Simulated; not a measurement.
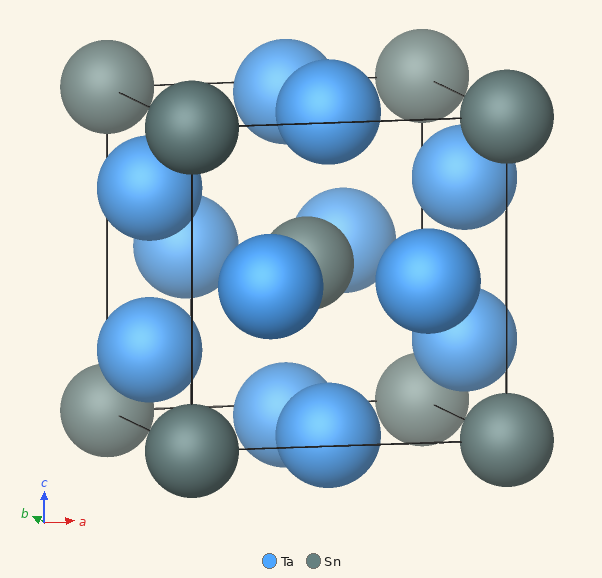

The crystal in a spheres-only representation, seen slightly off an axis. The simulation cell is outlined; an atom on or near a face, edge or corner is repeated at each equivalent position.

Input
```yaml
crystal:
  lattice:
    - [5.3202302521, 0.0, 0.0]
    - [0.0, 5.3202302521, 0.0]
    - [0.0, 0.0, 5.3202302521]
  atoms:
    - { symbol: Ta, position: [0.25, 0.0, 0.5] }
    - { symbol: Ta, position: [0.5, 0.75, 0.0] }
    - { symbol: Ta, position: [0.75, 0.0, 0.5] }
    - { symbol: Ta, position: [0.5, 0.25, 0.0] }
    - { symbol: Ta, position: [0.0, 0.5, 0.75] }
    - { symbol: Ta, position: [0.0, 0.5, 0.25] }
    - { symbol: Sn, position: [0.0, 0.0, 0.0] }
    - { symbol: Sn, position: [0.5, 0.5, 0.5] }
basis:
  ecutwfc: 420
kpoints:
  mp_grid: { grid: [8, 8, 8] }
  band_path:
    path:
      - [[0.0, 0.0, 0.0], [0.0, 0.5, 0.0], [0.5, 0.5, 0.0], [0.0, 0.0, 0.0], [0.5, 0.5, 0.5], [0.0, 0.5, 0.0]]
      - [[0.5, 0.5, 0.5], [0.5, 0.5, 0.0]]
    npoints: 14
hamiltonian:
  xc: pbe
scf:
  occupations: { method: gaussian, width: 0.1 }
  n_extra_bands: 20
output:
  forces: true
  stress: true
  eigenvalues: true
  populations: true
  dos: { projected: true, de: 0.02, nscf_kmesh: { grid: [10, 10, 10] } }
  bader: true
  write_density: true
  write_potential: true
  elf: true
  volumetric_format: npy
```
Run as:
```sh
dft run input.yaml --threads 1 --pin off --max-ram 2560MiB --backend cpu --events-out ev --progress --plain --runs-dir out
```

The calculation used DFT PBE, scalar-relativistic, plane waves, PAW, with 420 eV cutoff, an 8×8×8 mesh of k-points, Gaussian smearing of 0.1 eV, no spin polarisation.

### Give the Bader charge of each element.

Ta +0.25 e; Sn -0.75 e.

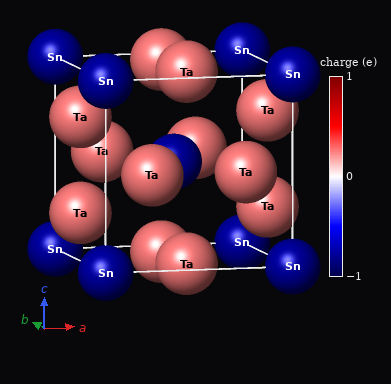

The atoms coloured by those charges.

Origin of the cell: a structure as deposited in the Crystallography Open Database. Earlier steps of the study may have refined or changed the cell and positions. It was run through an electronic-structure code as a DFT input.

Cost: the PBE single point behind this (8 atoms in its input) needed 92 s (wall time) on one thread of AMD EPYC 9R45 (Zen 5), with a peak memory of 0.82 GiB. The host was shared with other jobs. The program was a development build.
